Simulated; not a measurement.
YGa2: several calculations on one system

**1. Relaxation**

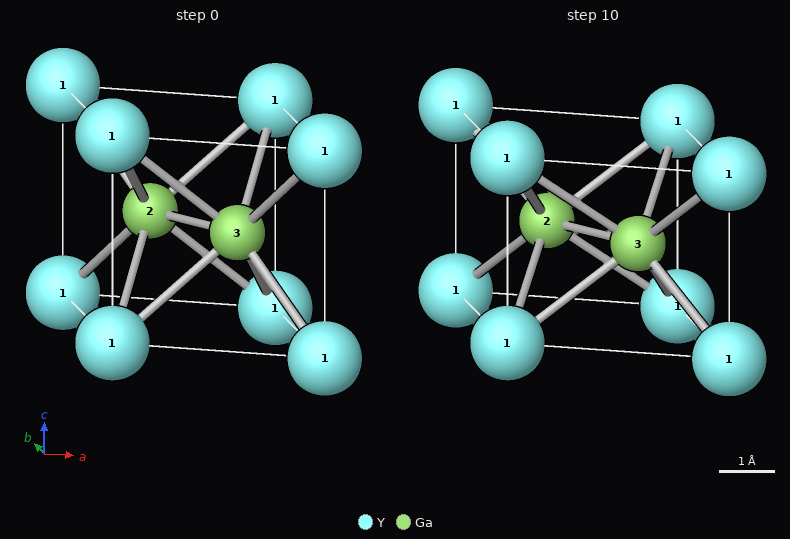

The structure of solid YGa2 (set up in P6/mmm) before (left) and after (right) a relaxation, at one scale.

The picture is a ball-and-stick view of the cell of the calculation, seen from a free direction.

Case: relaxed at 8 GPa.

Theory: DFT PBE, scalar-relativistic, plane waves, PAW.

Input file:
```yaml
crystal:
  lattice:
    - [4.1018162712, 0.0, 0.0]
    - [-2.0509081356, 3.5522770925, 0.0]
    - [0.0, 0.0, 3.9417422948]
  atoms:
    - { symbol: "Y", position: [0.0, 0.0, 0.0] }
    - { symbol: Ga, position: [0.3333333333, 0.6666666667, 0.5] }
    - { symbol: Ga, position: [0.6666666667, 0.3333333333, 0.5] }
basis:
  ecutwfc: 420
kpoints:
  mp_grid: { grid: [12, 12, 10] }
hamiltonian:
  xc: pbe
scf:
  occupations: { method: gaussian, width: 0.1 }
output:
  forces: true
  stress: true
  eigenvalues: true
relax:
  adjacent_minimum: "off"
  f_tol: 0.008
  max_steps: 50
  cell: { stress_tol: 0.08, p_target: 8.0 }
```

### What changed between the two?

The energy rises by 16.1 meV per atom in 6 accepted moves (10 points after the start). With the target pressure of 8 GPa, the enthalpy E + pV changes by −8.5 meV per atom. All forces vanish by symmetry, so only the cell relaxes. Pressure: 9.00 GPa at the start and 8.01 GPa at the end. The line search rejected the trial steps at points 5, 6, 8 of the run, counted from 0. The SCF was repeated once at an unchanged geometry on a basis and grid sized afresh for the cell, which shifted the energy by less than 0.05 meV per atom at most. No atom moves by more than 0.005 Å relative to the cell. Cell: a = b 4.102 → 4.286 Å (+4.5 %), c 3.942 → 3.517 Å (−10.8 %). Volume −2.6 %. Among the contacts that change: Y1–Y1 3.942 → 3.517 Å, Ga2–Ga3 2.368 → 2.475 Å, Y1–Ga2 3.081 → 3.036 Å. The space group stays P6/mmm (No. 191).

**2. Relaxation**

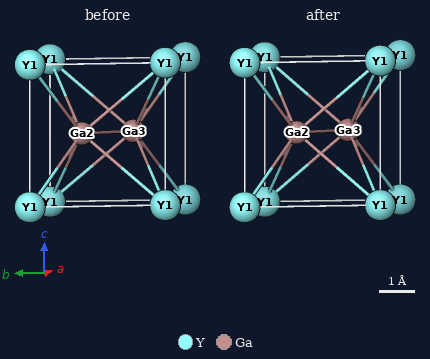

The structure of a crystal of YGa$_{2}$ (set up in P6/mmm) before (left) and after (right) a relaxation, at one scale.

Style: ball-and-stick. Shown: the cell of the calculation, from a free direction.

Case: relaxed at -3 GPa.

The calculation used DFT PBE, scalar-relativistic, plane waves, PAW. Set-up: plane-wave cutoff 420 eV; k-point mesh 12 × 12 × 10; occupations gaussian; smearing width 0.1 eV; target pressure -3 GPa; no spin polarisation; cell and atoms relaxed; force threshold 0.008 eV/Å; at most 50 steps.

Question: Describe what moved and what it gained.

Answer: Over 2 accepted moves (3 points after the start) the energy rises by 17.3 meV per cell of the calculation. With the target pressure of -3 GPa, the enthalpy E + pV changes by −4.8 meV per cell of the calculation. All forces vanish by symmetry, so only the cell relaxes. Pressure: −2.04 GPa at the start and −3.00 GPa at the end. At 1 point the geometry stayed and the basis and grid were re-selected for the new cell (energy shift of 0.2 meV per cell of the calculation at most each time). The atoms keep their places relative to the cell (all moves are under 0.005 Å). The volume changes by +1.8 %, with a = b 4.257 → 4.265 Å (+0.2 %), c 4.155 → 4.215 Å (+1.4 %). Among the contacts that change: Y1–Ga2 3.218 → 3.241 Å, Ga2–Ga3 2.458 → 2.462 Å. The space group stays P6/mmm (No. 191).

**3. A change**

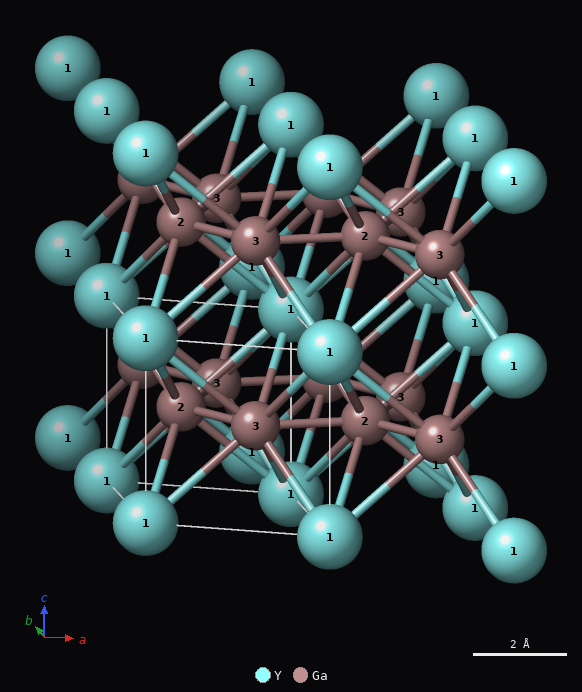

The starting point is crystalline YGa2 (set up in P6/mmm). Style: ball-and-stick. Shown: the cell of the calculation, repeated 2 × 2 × 2 with one cell outlined, slightly off an axis.

Computed with DFT PBE, scalar-relativistic, plane waves, PAW. Set-up: plane-wave cutoff 420 eV; occupations gaussian; smearing width 0.1 eV; no spin polarisation. The k-mesh is chosen for each cell (12×12×10, 12×12×12).

Change: The crystal is put under a hydrostatic pressure of 30 GPa. Cell and atoms are relaxed at that pressure.

Input file:
```yaml
crystal:
  lattice:
    - [4.1021095055, 0.0, 0.0]
    - [-2.0510547527, 3.5525310409, 0.0]
    - [0.0, 0.0, 3.349590451]
  atoms:
    - { symbol: "Y", position: [0.0, 0.0, 0.0] }
    - { symbol: Ga, position: [0.3333333333, 0.6666666667, 0.5] }
    - { symbol: Ga, position: [0.6666666667, 0.3333333333, 0.5] }
basis:
  ecutwfc: 420
kpoints:
  mp_grid: { grid: [12, 12, 12] }
hamiltonian:
  xc: pbe
scf:
  occupations: { method: gaussian, width: 0.1 }
output:
  forces: true
  stress: true
  eigenvalues: true
relax:
  adjacent_minimum: "off"
  f_tol: 0.008
  max_steps: 50
  cell: { stress_tol: 0.08, p_target: 30.0 }
```

What is the effect?

The volume changes by −24.3 %, with a = b 4.217 → 4.141 Å (−1.8 %), c 4.116 → 3.232 Å (−21.5 %). No atom moves by more than 0.005 Å relative to the cell. Some distances before and after: Y–Y 4.116 → 3.232 Å, Ga–Y 3.188 → 2.886 Å, Ga–Ga 2.435 → 2.391 Å. The space group stays P6/mmm (No. 191). The energy rises by 362 meV per atom. (The two runs use different k-meshes.) Pressure: 0.0 GPa before, 30.0 GPa after.

The changed structure in the same view:

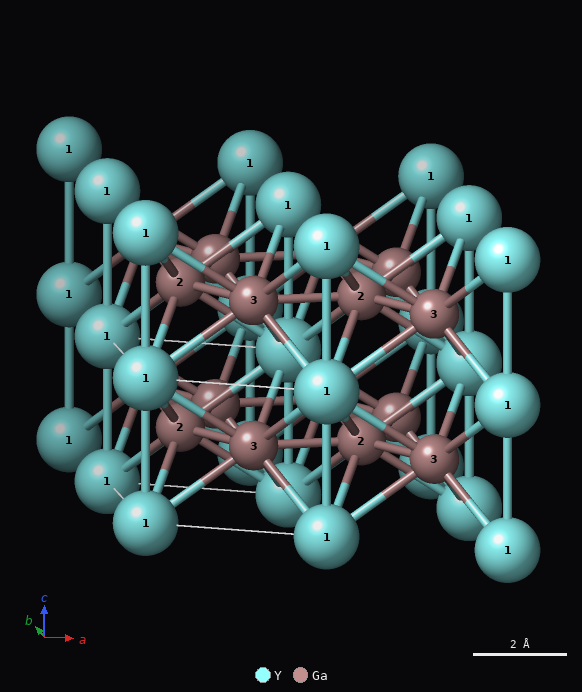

**4. Series**

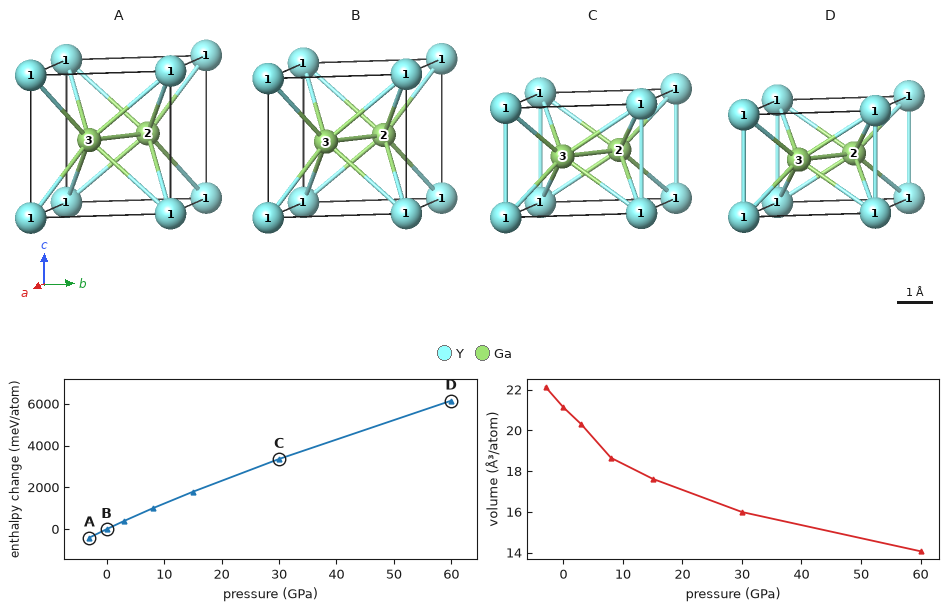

Members of a series of calculations on crystalline YGa$_{2}$ (set up in P6/mmm), marked on the first curve. A ball-and-stick model of the cell of the calculation, seen slightly off an axis.

All numbers below come from DFT PBE, scalar-relativistic, plane waves, PAW. (plane-wave cutoff 420 eV; occupations gaussian; smearing width 0.1 eV; no spin polarisation) The k-mesh is chosen for each cell (12×12×10, 12×12×12, 12×12×14).

Q: Describe the series.

A: The structure is relaxed at several pressures. A (pressure −3.0 GPa): enthalpy change −405 meV/atom, volume 22.13 Å³ per atom. B (pressure 0.0 GPa): enthalpy change 0.0 meV/atom, volume 21.13 Å³ per atom. C (pressure 30.0 GPa): enthalpy change 3358 meV/atom, volume 16.00 Å³ per atom. D (pressure 60.0 GPa): enthalpy change 6152 meV/atom, volume 14.07 Å³ per atom. The rest compares A with D. The volume changes by −36.4 %, with a = b 4.265 → 4.015 Å (−5.9 %), c 4.215 → 3.024 Å (−28.3 %). Some distances before and after: Y–Y 4.215 → 3.024 Å, Ga–Y 3.241 → 2.768 Å, Ga–Ga 2.462 → 2.318 Å.

Time and hardware: 7 of the runs behind this (inputs of 3 atoms) took 19 to 55 s of wall time each (median 24 s), on one thread of Intel Xeon Platinum 8488C (Sapphire Rapids), where recorded. Of these: PBE cell relaxation, 25 s. Some hosts were shared, and the program was a development build.
